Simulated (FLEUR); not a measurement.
## A series of single points on TiSi₂

System: TiSi₂ (Immm, 3 atoms in the cell).
Method: Kohn-Sham DFT of a periodic cell, PBEsol, all-electron, no spin polarisation (FLEUR MaX-R8.1 (later development tree)).

The 7 runs differ only in the geometry, by an even scaling of the cell at fixed fractional positions. The structure derives from a Materials Project entry.

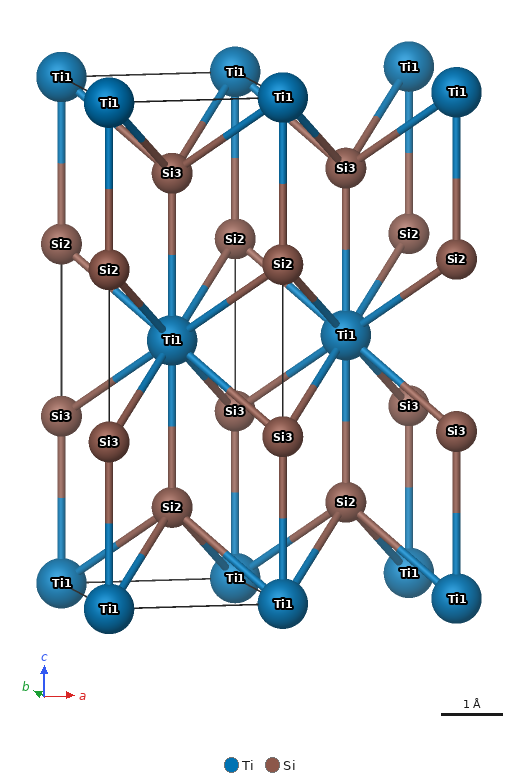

Figure 1. The structure of run 4 (ball-and-stick view of the cell 2 times as large as that of the calculation, set on its symmetry axes, repeated 2 × 1 × 1, seen slightly off an axis; atoms are numbered from 1 in the order of the input). An atom can appear more than once, as a periodic image.

**Input of run 4**
```
<?xml version="1.0" encoding="UTF-8" standalone="no"?>
<fleurInput fleurInputVersion="0.39">
   <comment>
      TiSi2                                                                                               
   </comment>
   <calculationSetup>
      <cutoffs Kmax="4.39" Gmax="13.6" GmaxXC="13.6" numbands="0"/>
      <scfLoop itmax="60" minDistance="0.00001" maxIterBroyd="15" imix="Anderson" alpha="0.05" precondParam="0.0" spinf="2.0" sdNocoIR="T"/>
      <coreElectrons ctail="T" frcor="F" kcrel="0" coretail_lmax="0"/>
      <xcFunctional name="PBEs" relativisticCorrections="F"/>
      <magnetism jspins="1"/>
      <soc l_soc="F" theta="0.0" phi="0.0" spav="F"/>
      <expertModes spex="0" secvar="F"/>
      <geometryOptimization l_f="T" forcealpha="1.0" forcemix="BFGS" epsdisp="0.0005" epsforce="0.0002"/>
      <ldaU l_linMix="F" mixParam="0.05" spinf="1.0"/>
   </calculationSetup>
   <cell>
      <bzIntegration valenceElectrons="36.0" mode="hist" fermiSmearingEnergy="0.00183747">
         <kPointListSelection listName="default-1"/>
         <!-- k-points included here -->
         <xi:include xmlns:xi="http://www.w3.org/2001/XInclude" href="kpts.xml"> </xi:include>
      </bzIntegration>
      <!-- symmetry operations included here -->
      <xi:include xmlns:xi="http://www.w3.org/2001/XInclude" href="sym.xml"> </xi:include>
      <bulkLattice scale="1.0">
         <bravaisMatrix>
            <row-1>   -2.7833246965918508     3.2354567897113977     7.9596832840835408</row-1>
            <row-2>    2.7833246965918508    -3.2354567897113977     7.9596832840835408</row-2>
            <row-3>    2.7833246965918508     3.2354567897113977    -7.9596832840835408</row-3>
         </bravaisMatrix>
      </bulkLattice>
   </cell>
   <atomSpecies>
      <species name="Titanium (Ti)" element="Ti" atomicNumber="22">
         <mtSphere radius="2.31" gridPoints="787" logIncrement="0.015"/>
         <atomicCutoffs lmax="10" lnonsphr="10"/>
         <electronConfig flipSpins="F">
            <coreConfig>(1s1/2) (2s1/2) (2p1/2) (2p3/2)</coreConfig>
            <valenceConfig>(3s1/2) (3p1/2) (3p3/2) (4s1/2) (3d3/2) (3d5/2)</valenceConfig>
            <stateOccupation state="(3d3/2)" spinUp="0.400000" spinDown="0.400000"/>
            <stateOccupation state="(3d5/2)" spinUp="0.600000" spinDown="0.600000"/>
         </electronConfig>
         <energyParameters s="4" p="4" d="3" f="4"/>
         <lo type="SCLO" l="0" n="3" eDeriv="0"/>
         <lo type="SCLO" l="1" n="3" eDeriv="0"/>
         <lo type="SCLO" l="1" n="3" eDeriv="1"/>
         <lo type="SCLO" l="2" n="3" eDeriv="2"/>
         <lo type="SCLO" l="3" n="4" eDeriv="2"/>
      </species>
      <species name="Silicon (Si)" element="Si" atomicNumber="14">
         <mtSphere radius="2.23" gridPoints="761" logIncrement="0.015"/>
         <atomicCutoffs lmax="9" lnonsphr="9"/>
         <electronConfig flipSpins="F">
            <coreConfig>(1s1/2)</coreConfig>
            <valenceConfig>(2s1/2) (2p1/2) (2p3/2) (3s1/2) (3p1/2) (3p3/2)</valenceConfig>
            <stateOccupation state="(3p1/2)" spinUp="0.333333" spinDown="0.333333"/>
            <stateOccupation state="(3p3/2)" spinUp="0.666667" spinDown="0.666667"/>
         </electronConfig>
         <energyParameters s="3" p="3" d="3" f="4"/>
         <lo type="SCLO" l="0" n="2" eDeriv="0"/>
         <lo type="SCLO" l="1" n="2" eDeriv="0"/>
         <lo type="SCLO" l="2" n="3" eDeriv="2"/>
         <lo type="SCLO" l="3" n="4" eDeriv="2"/>
      </species>
   </atomSpecies>
   <atomGroups>
      <atomGroup species="Titanium (Ti)">
         <relPos label="                   1">.0000000000 .0000000000 .0000000000</relPos>
         <force calculate="T" relaxXYZ="TTT"/>
      </atomGroup>
      <atomGroup species="Silicon (Si)">
         <relPos label="                   2">-.3299220000 -.3299220000 .0000000000</relPos>
         <relPos label="                   3">.3299220000 .3299220000 .0000000000</relPos>
         <force calculate="T" relaxXYZ="TTT"/>
      </atomGroup>
   </atomGroups>
   <output dos="F" band="F" slice="F">
      <checks vchk="F" cdinf="F"/>
      <bandDOS minEnergy="-.5*Htr" maxEnergy="0.5*Htr" sigma="0.015" storeEVData="T"/>
      <vacuumDOS vacdos="F" integ="F" star="F" nstars="0" locx1="0.0" locy1="0.0" locx2="0.0" locy2="0.0" nstm="0" tworkf="0.0"/>
      <unfoldingBand unfoldBand="F" supercellX="1" supercellY="1" supercellZ="1"/>
      <plotting iplot="0" polar="F">
         <plot TwoD="T" vec1="  1.0  0.0  0.0" vec2="  0.0  1.0  0.0" vec3="  0.0  0.0  1.0" zero="  0.0  0.0  0.0" file="plot"/>
      </plotting>
      <chargeDensitySlicing numkpt="0" minEigenval="0.0" maxEigenval="0.0" nnne="0" pallst="F"/>
      <specialOutput eonly="F"/>
      <moessbauerParams electricFieldGradient="T" isomerShift="T" coreHyperfine="T" valenceHyperfine="T"/>
      <magneticCircularDichroism mcd="F" energyLo="-10.0" energyUp="0.0"/>
   </output>
  <!-- We include the file relax.xml here to enable relaxations (see documentation) -->
  <xi:include xmlns:xi="http://www.w3.org/2001/XInclude" href="relax.xml"> <xi:fallback/> </xi:include>
</fleurInput>
```

Command:
```bash
inpgen -f crystal.txt -profile fastHighL; fleur_MPI
```

Lattice vectors (Å) and fractional positions of run 4:
```
  -1.472872    1.712130    4.212083
   1.472872   -1.712130    4.212083
   1.472872    1.712130   -4.212083
Ti  0.000000  0.000000  0.000000
Si  0.670078  0.670078 -0.000000
Si  0.329922  0.329922 -0.000000
```

Run 6 has the same physical settings and fractional positions; its lattice vectors (Å) are:
```
  -1.492254    1.734661    4.267512
   1.492254   -1.734661    4.267512
   1.492254    1.734661   -4.267512
```

**Results, with one run withheld**

```csv
run,volume per atom (Å³),"free energy per atom, from the lowest run given (meV)"
1,13.313,8.59
2,13.596,1.36
3,13.879,0.00
4,14.162,3.91
5,14.446,12.54
6,14.729,?
7,15.012,42.08
```

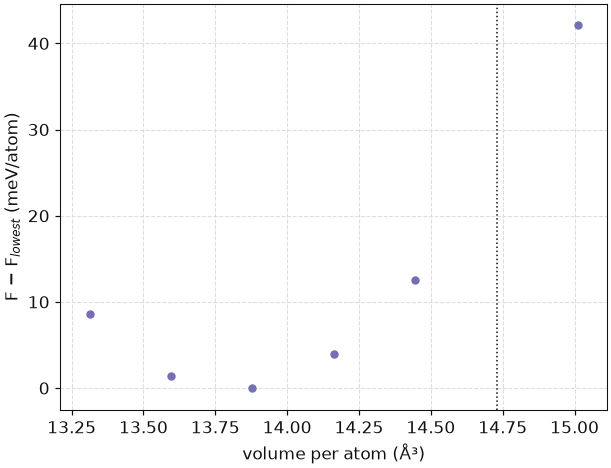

Figure 2. Free energy per atom of the runs given; the dotted line marks run 6.

Estimate the energy of run 6 from the others.

A cubic polynomial in V^(−2/3) (the Birch–Murnaghan form), fitted to the 6 runs given, misses them by at most 0.01 meV per atom. With x = V^(−2/3) − 0.17175 Å⁻², it reads F = 1.752 − 1916.9 x + 4.7651e+05 x² + 3.9941e+05 x³ (meV per atom). At run 6 it gives 25.41 meV per atom, and the run itself gives 25.41. The fit has its minimum at 13.807 Å³ per atom, where V d²F/dV² gives 149 GPa. Cell shape and fractional positions are held, so this is the stiffness under even scaling; the relaxed bulk modulus wasn't computed.

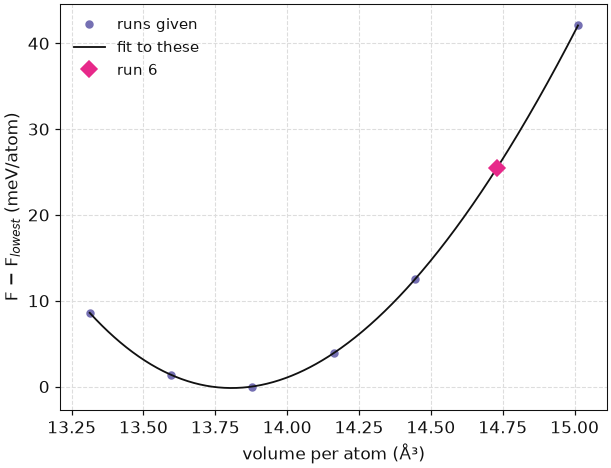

Figure 3. The fit and the withheld run.

**Output (run 6)**
```
Welcome to FLEUR        (www.flapw.de)
      MaX-Release 8.1          (www.max-centre.eu)

 ========== k-point set info ==========
 Selected k-point list: default-1
 k-point list type: mesh
 12 x 12 x 12
 Number of k points: 280

 ------------Calculation Setup---------------------------
 Number of MPI-tasks      :            1
 Number of PE/node        :            1
 Number of OMP-threads    :            1
 Most efficient MPI parallelization for:
           1           2           4           5           7           8          10          14          20          28          35          40          56          70         140         280
 Additional eigenvalue parallelization possible
 Number of basis functions:          547
 Approximate size of matrices (H+S) per k-point:         0.004 GB
 --------------------------------------------------------

 Iteration:     1   Distance:       5.52616021 me/bohr^3

 Iteration:     2   Distance:       5.11327370 me/bohr^3

 Iteration:     3   Distance:       1.93623976 me/bohr^3

 Iteration:     4   Distance:       0.76029377 me/bohr^3

 Iteration:     5   Distance:       0.58272430 me/bohr^3

 Iteration:     6   Distance:       0.26465810 me/bohr^3

 Iteration:     7   Distance:       0.07175854 me/bohr^3

 Iteration:     8   Distance:       0.07872878 me/bohr^3

 Iteration:     9   Distance:       0.00757473 me/bohr^3

 Iteration:    10   Distance:       0.00433162 me/bohr^3

 Iteration:    11   Distance:       0.00213932 me/bohr^3

 Iteration:    12   Distance:       0.00014138 me/bohr^3

 Iteration:    13   Distance:       0.00016113 me/bohr^3

 Iteration:    14   Distance:       0.00003169 me/bohr^3

 Iteration:    15   Distance:       0.00000391 me/bohr^3

 ********************************************************************
 Run finished successfully
 Stop message:
   all done
 ********************************************************************
```

Wall times with 3 atoms in the input: PBEsol equation of state (6 runs), 4.8 to 6.7 min each; PBEsol single point, 15 min. They ran on one thread of Intel Xeon Platinum 8488C (Sapphire Rapids). This isn't a like-for-like benchmark. The hosts were shared, so the times are rough.
